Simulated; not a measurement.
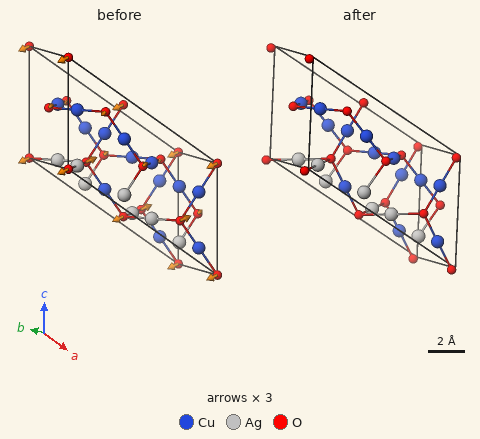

The structure of crystalline Cu$_{5}$Ag$_{3}$O$_{4}$ (set up in C2/m) before (left) and after (right) a relaxation, at one scale. The orange arrows give the displacements (the part carried along by the change of the cell is left out), magnified 3 times.

Style: ball-and-stick. Shown: the conventional cell (2 times the calculation's cell), slightly off an axis. Lengths and directions refer to the drawn axes.

Case: 3 of 8 Cu sites taken by Ag, cell and atoms relaxed.

Level of theory: DFT r2SCAN+U, scalar-relativistic, plane waves, PAW. (plane-wave cutoff 500 eV; k-point mesh 8 × 8 × 8; occupations gaussian; smearing width 0.01 eV; U Cu 4.0 eV; no spin polarisation; cell and atoms relaxed; force threshold 0.015 eV/Å; at most 60 steps)

> What changed between the two?

The run was cut off at its time limit before it had confirmed the relaxation, so the last structure need not be the relaxed one. The largest moves relative to the cell, 0.25 Å, are those of O atoms. Ag and Cu stay in place. The drawn cell changes as follows: a 10.912 → 10.583 Å (−3.0 %), b 6.300 → 6.183 Å (−1.9 %), c 6.300 → 6.312 Å (+0.2 %), β 125.3° → 121.3°; the volume changes by −0.1 %. Some distances before and after: Ag–O 1.929 → 2.142 Å, Ag–O 1.929 → 2.066 Å, Cu–O 1.929 → 1.817 Å, Cu–O 1.929 → 1.859 Å. Bond angles that change, for instance: Ag–O–Ag 109.5° → 96.9°, Cu–O–Cu 109.5° → 120.3°, Ag–O–Cu 109.5° → 104.0°. The space group stays C2/m (No. 12). After 5 geometry steps the energy has fallen by 101 meV per atom. The largest force component goes from 3.3 to 0.0023 eV/Å. The pressure goes from 2.46 to 0.00 GPa.

The r2SCAN+U cell relaxation behind this (12 atoms in its input) was stopped at its time limit after 12 min of wall time on 2 threads of Intel Xeon 6975P-C (Granite Rapids), with a peak memory of 4.6 GiB. Launch command: `dft run input.yaml --threads 2 --pin off --max-ram 5120MiB --backend cpu --events-out ev --progress --plain --runs-dir out`. The host was shared with other jobs. The program was a development build.
